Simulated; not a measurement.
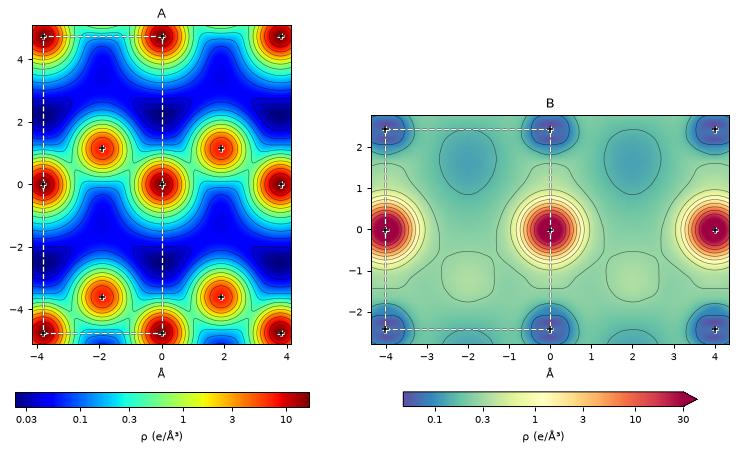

The valence charge density (pseudo) of 2 systems, each on a plane through atoms (crosses mark nuclei in the plane).

Method: DFT PBEsol, scalar-relativistic, plane waves, PAW.

System 1: SnO, the (100) plane of the calculation cell. Space group Cmce.

```
Sn O
1.0
     2.69046   -2.69048    0.00000
     2.69046    2.69048    0.00000
     0.00000    0.00000    9.49482
Sn O
4 4
Direct
  0.99919 0.00081 0.99986
  0.00081 0.99919 0.49986
  0.50081 0.49919 0.25714
  0.49919 0.50081 0.75714
  0.00078 0.49922 0.37850
  0.99922 0.50078 0.87850
  0.50078 0.99922 0.37850
  0.49922 0.00078 0.87850
```

System 2: Al3Ni2, the (100) plane of the conventional cell. Space group P-3m1; a cell that goes back to a database of computed crystals (as listed there, or changed since), not necessarily the ambient phase; computed without spin polarisation.

```
CELL_PARAMETERS angstrom
4.00314 0.00000 0.00000
-2.00157 3.46682 0.00000
0.00000 0.00000 4.85946
ATOMIC_POSITIONS crystal
Al 0.00000 0.00000 0.00000
Al 0.33333 0.66667 0.64778
Al 0.66667 0.33333 0.35222
Ni 0.33333 0.66667 0.14557
Ni 0.66667 0.33333 0.85443
```

> Which map belongs to which system?

Panel A is system 1, SnO: the plane holds Sn and O. Sn–O (2.22 Å): ρ at the midpoint is about 0.48 e/Å³. Panel B is system 2, Al3Ni2: the plane holds Al and Ni. Al–Ni (2.42 Å): the density is about 0.34 e/Å³ at the midpoint.

Wall times: PBEsol single point (8 atoms), 45 s on 2 threads of Intel Xeon at 2.5 GHz (Skylake/Cascade Lake); PBEsol cell relaxation (5 atoms), 57 s on one thread of Arm Neoverse V2. Launch command of the longer: `dft run input.yaml --threads 1 --pin off --max-ram 2560MiB --backend cpu --events-out ev --progress --plain --runs-dir out`. This isn't a like-for-like benchmark. The hosts were shared with other jobs. The program was a development build.
